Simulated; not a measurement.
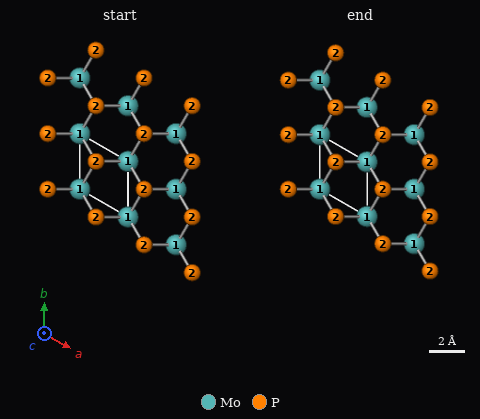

The structure of solid MoP (set up in P-6m2) before (left) and after (right) a relaxation, at one scale.

A ball-and-stick model of the cell of the calculation, repeated 2 × 2 × 1 with one cell outlined, seen along the c axis.

These are results of DFT LDA, scalar-relativistic, plane waves, PAW; settings changed, not measurements.

Input file:
```yaml
crystal:
  lattice:
    - [3.1939657112, 0.0, 0.0]
    - [-1.5969828556, 2.7660554447, 0.0]
    - [0.0, 0.0, 3.1548261635]
  atoms:
    - { symbol: Mo, position: [0.0, 0.0, 0.0] }
    - { symbol: P, position: [0.3333333333, 0.6666666667, 0.5] }
basis:
  ecutwfc: 420
kpoints:
  mp_grid: { grid: [18, 18, 14] }
hamiltonian:
  xc: lda
scf:
  occupations: { method: fermi_dirac, width: 0.025 }
output:
  forces: true
  eigenvalues: true
  stress: true
relax:
  adjacent_minimum: "off"
  f_tol: 0.02
  max_steps: 60
  cell: { stress_tol: 0.02, p_target: 12.0 }
  max_displacement: 0.5
```

Run as
```bash
dft run input.yaml --threads 1 --pin off --max-ram 3072MiB --backend cpu --events-out ev --progress --plain --runs-dir out
```

Question: Describe what moved and what it gained.

Answer: Over 4 accepted moves (5 points after the start) the energy rises by 22.0 meV per atom. With the target pressure of 12 GPa, the enthalpy E + pV changes by −25.2 meV per atom. All forces vanish by symmetry, so only the cell relaxes. The pressure goes from −0.23 to 11.99 GPa. The SCF was repeated once at an unchanged geometry on a basis and grid sized afresh for the cell, which shifted the energy by 0.1 meV per atom at most. The atoms keep their places relative to the cell (all moves are under 0.005 Å). The drawn cell changes as follows: a = b 3.194 → 3.133 Å (−1.9 %), c 3.155 → 3.131 Å (−0.8 %); the volume changes by −4.5 %. Near-neighbour distances that change, for instance: Mo1–P2 2.427 → 2.392 Å. The space group stays P-6m2 (No. 187). The run took 19 s on 1 thread of AMD EPYC 9R45 96-Core Processor (Zen 5), with other jobs on the host, peak memory 0.5 GiB.
